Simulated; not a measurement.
TiSi

Input

```
crystal:
  lattice:
    - [3.7931646537, 0.0, 0.0]
    - [0.0, 1.8028455847, 2.0659937852]
    - [0.0, -1.8028455847, 2.0659937852]
  atoms:
    - { symbol: Ti, position: [0.0, 0.0507344297, 0.0507344297] }
    - { symbol: Si, position: [0.5, 0.5507655703, 0.5507655703] }
basis:
  ecutwfc: 420
kpoints:
  mp_grid: { grid: [10, 12, 12] }
hamiltonian:
  xc: pbesol
scf:
  occupations: { method: gaussian, width: 0.15 }
output:
  forces: true
  stress: true
  eigenvalues: true
  write_density: true
  write_potential: true
  elf: true
  volumetric_format: npy
```

Command:

```sh
dft run input.yaml --threads 1 --pin off --max-ram 2560MiB --backend cpu --events-out ev --progress --plain --runs-dir out
```

Below, planes, directions and counts refer to the conventional cell (a = 3.61 Å, b = 4.13 Å, c = 3.79 Å, α = 90.00°, β = 90.00°, γ = 90.00°).

Space group Cmmm (the run itself found Amm2); a cell that goes back to a database of computed crystals (as listed there, or changed since), not necessarily the ambient phase; computed without spin polarisation.

Computed with an electronic-structure code, DFT PBEsol, scalar-relativistic, plane waves, PAW.

> What can the converged valence pseudo-density and electron localisation function tell about the bonding?

Ti–Si (2.80 Å): the density is about 0.24 e/Å³ at the midpoint; the ELF peaks at about 0.70 in the valence shell of Si, 0.9 Å from its nucleus, and is about 0.35 at the midpoint.

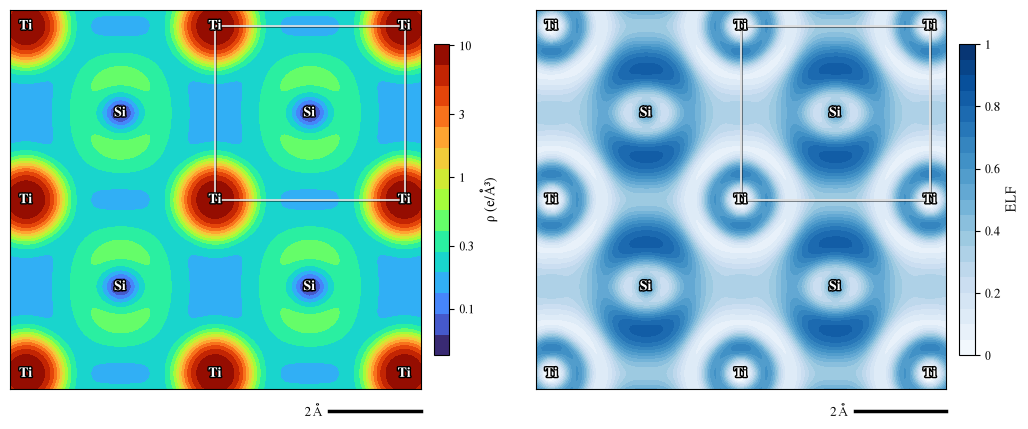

Computed valence pseudo-density and electron localisation function on the (100) plane of the conventional cell, in this order. 

In a PAW calculation such maps are meaningful between the atoms, not at the nuclei.

Time and hardware: a run of the PBEsol single point behind this (2 atoms in its input) took 19 s of wall time on one thread of Intel Xeon at 2.5 GHz (Skylake/Cascade Lake), with a peak memory of 0.43 GiB. The host was shared, and the program was a development build.
